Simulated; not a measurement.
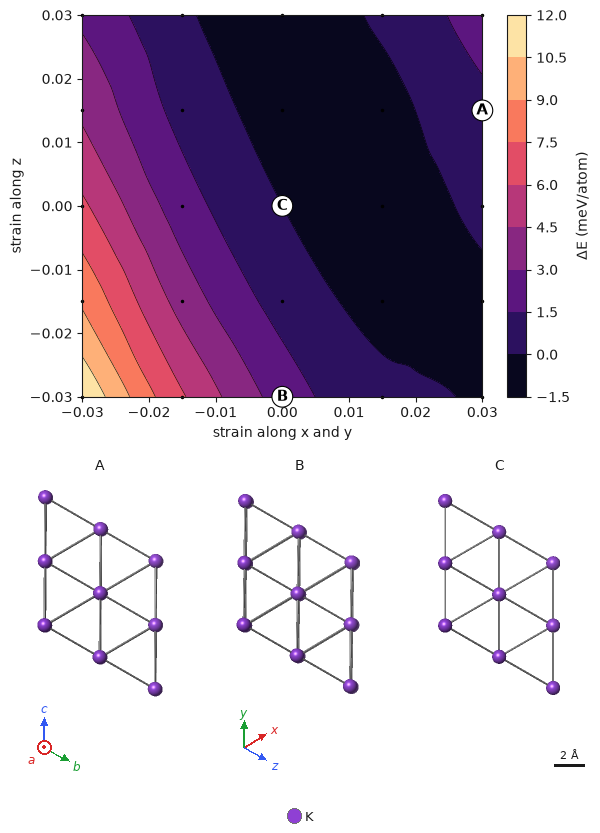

Energy scan for solid K (Im-3m), in which the cell is strained equally along x and y and separately along z, with the atoms kept at their fractional coordinates. x, y and z are the Cartesian axes of the input. The map is interpolated between the computed points (dots). The lettered frames are marked on it. Style: ball-and-stick. Shown: the cell of the calculation, repeated 2 × 2 × 2 with one cell outlined, along the a axis.

Computed with DFT PBE, scalar-relativistic, plane waves, PAW. (plane-wave cutoff 420 eV; k-point mesh 14 × 14 × 14; occupations gaussian; smearing width 0.15 eV; no spin polarisation). Energies (free energies at the smearing named) are counted from the cell as listed in its source, which wasn't relaxed.

> What does the map show?

In pairs of (strain along x and y; strain along z): the lowest computed point lies at (0.015, 0.000) (−0.6 meV/atom), the highest at (−0.030, −0.030) (11.9 meV/atom). The valley is tilted: raising the in-plane strain is made harder by raising the strain along z. Over the ranges scanned the energy rises more along the first axis, the in-plane strain. The pressure runs from −0.2 GPa at (0.030, 0.030) to 0.5 GPa at (−0.030, −0.030). The frames lie at A (0.030, 0.015): 1.1 meV/atom, B (0.000, −0.030): 2.4 meV/atom, C (0.000, 0.000): 0.0 meV/atom.

The computed points:

Rows: strain along x and y; columns: strain along z; values in meV/atom.

```
        −0.030  −0.015  0.000  0.015  0.030
−0.030    11.9     8.8    6.3    4.3    2.7
−0.015     6.2     3.9    2.2    1.0    0.2
 0.000     2.4     0.9    0.0   −0.5   −0.5
 0.015     0.3    −0.4   −0.6   −0.4    0.2
 0.030    −0.1    −0.1    0.3    1.1    2.3
```

Run times: 25 of the runs behind this (PBE single point) took 1.6 to 6.8 s of wall time each (median 4.9 s), on one thread of Arm Neoverse N1 or virtual AMD Turin (Zen 5). Launch command: `dft run input.yaml --threads 1 --pin off --max-ram 2560MiB --backend cpu --events-out ev --progress --plain --runs-dir out`. The hosts were shared, so the times are rough. The program was a development build.
